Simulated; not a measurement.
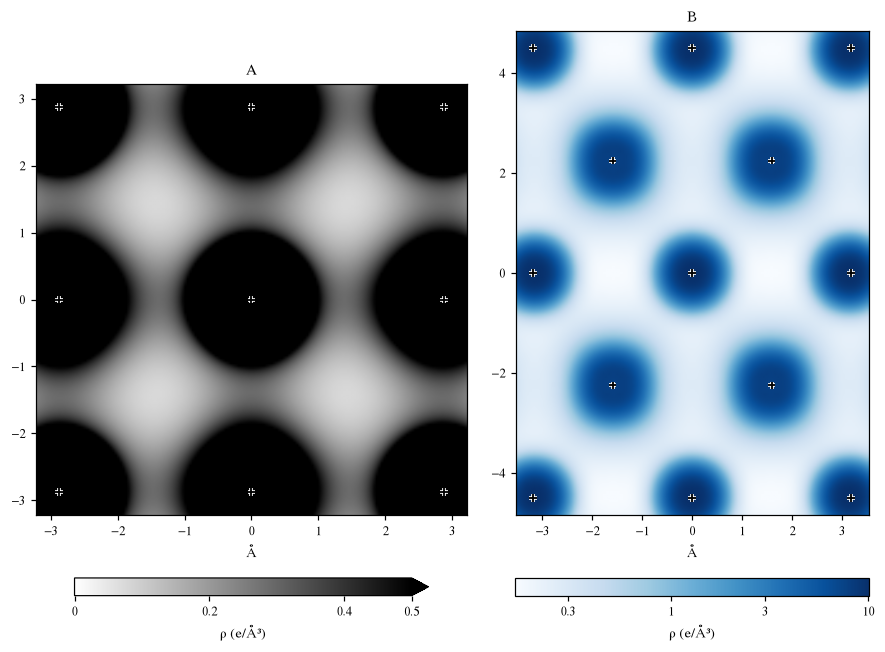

The valence pseudo-density of 2 systems, each on a plane through atoms (crosses mark nuclei in the plane).

Theory: DFT r2SCAN, scalar-relativistic, plane waves, PAW.

System 1: TiOs, the (101̄) plane of the conventional cell. Space group Pm-3m; changed on purpose from its base cell (volume × 1.10); computed pressure about −20 GPa in this cell; computed without spin polarisation.

```xyz
2
Lattice="3.1804 0.0000 0.0000 0.0000 3.1804 0.0000 0.0000 0.0000 3.1804" Properties=species:S:1:pos:R:3 pbc="T T T"
Ti    1.5902    1.5902    1.5902
Os    0.0000    0.0000    0.0000
```

System 2: SnAs, the (010) plane of the conventional cell. Space group Fm-3m; computed without spin polarisation.

```yaml
crystal:
  lattice:
    - [5.74852, 0.00000, 0.00000]
    - [0.00000, 5.74852, 0.00000]
    - [0.00000, 0.00000, 5.74852]
  atoms:
    - { symbol: Sn, position: [0.00000, 0.00000, 0.00000] }
    - { symbol: Sn, position: [0.50000, 0.50000, 0.00000] }
    - { symbol: Sn, position: [0.50000, 0.00000, 0.50000] }
    - { symbol: Sn, position: [0.00000, 0.50000, 0.50000] }
    - { symbol: As, position: [0.50000, 0.00000, 0.00000] }
    - { symbol: As, position: [0.00000, 0.50000, 0.00000] }
    - { symbol: As, position: [0.00000, 0.00000, 0.50000] }
    - { symbol: As, position: [0.50000, 0.50000, 0.50000] }
```

Question: Which map belongs to which system?

Answer: Panel A is system 2, SnAs: the plane holds Sn and As. Sn–As (2.87 Å): the density is about 0.29 e/Å³ at the midpoint. Panel B is system 1, TiOs: the plane holds Ti and Os. Ti–Os (2.75 Å): the density is about 0.34 e/Å³ at the midpoint, with its minimum of 0.3 e/Å³ about 1.2 Å from Ti.

Wall times with 2 atoms in the input: r2SCAN cell relaxation, 8.2 s on 4 threads of Intel Xeon Platinum 8375C (Ice Lake); r2SCAN single point, 13 s on one thread of Arm Neoverse V1. Launch command of the longer: `dft run input.yaml --threads 1 --pin off --max-ram 2560MiB --backend cpu --events-out ev --progress --plain --runs-dir out`. Each time covers all that its run computed. The hosts were shared, so the times are rough. The program was a development build.
